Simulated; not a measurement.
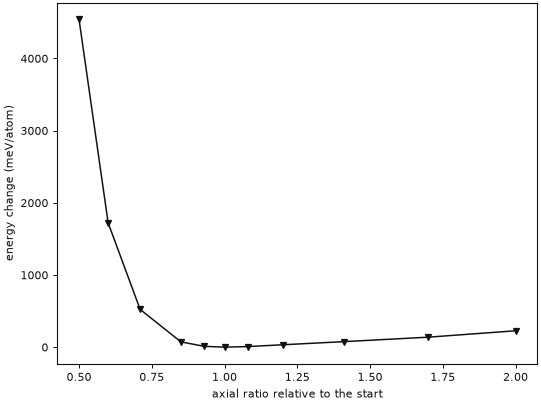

The picture above shows the energy change against relative axial ratio.

Computed with an electronic-structure code: deformation of a crystal at fixed volume, lengths along the axis scaled against those across it, fractional coordinates fixed, by plane-wave density functional theory with PAW datasets, free energies less that of the undisturbed cell, pressure positive in compression; scalar-relativistic. Level: PBE, no spin polarisation.

Question: For which of these solids was it computed?
A. Au, Fm-3m (No. 225), 17.1 Å³/atom, path tetragonal
B. SrCl₂, Fm-3m (No. 225), 28.2 Å³/atom, path trigonal
C. Bi₂Se₃, R-3m (No. 166), 28.4 Å³/atom, path axial

Answer: B, SrCl₂: energy change from 0 meV/atom to 4543 meV/atom. The others give: Au, energy change from 0 meV/atom to 538 meV/atom; Bi₂Se₃, energy change from 0 meV/atom to 198 meV/atom.

For Au, limits of the calculation: reference crystal is not relaxed.

For Bi₂Se₃, limits of the calculation: gap closes along the scan on a mesh chosen for the insulator; narrow smearing for a metal; reference crystal is not relaxed; the atomic fractions, and in a volume scan the shape, are frozen while scaling, which makes layered, chain and framework solids too stiff.

For SrCl₂, limits of the calculation: reference crystal is not relaxed.

Time and hardware: 30 of the runs behind this (PBE single point) took 0.84 to 36 s of wall time each (median 10 s), on one thread of Arm Neoverse V1 or Intel Xeon 6975P-C (Granite Rapids). Launch command: `dft run input.yaml --threads 1 --pin off --max-ram 2560MiB --backend cpu --events-out ev --progress --plain --runs-dir out`. The hosts were shared, so the times are rough. The program was a development build.
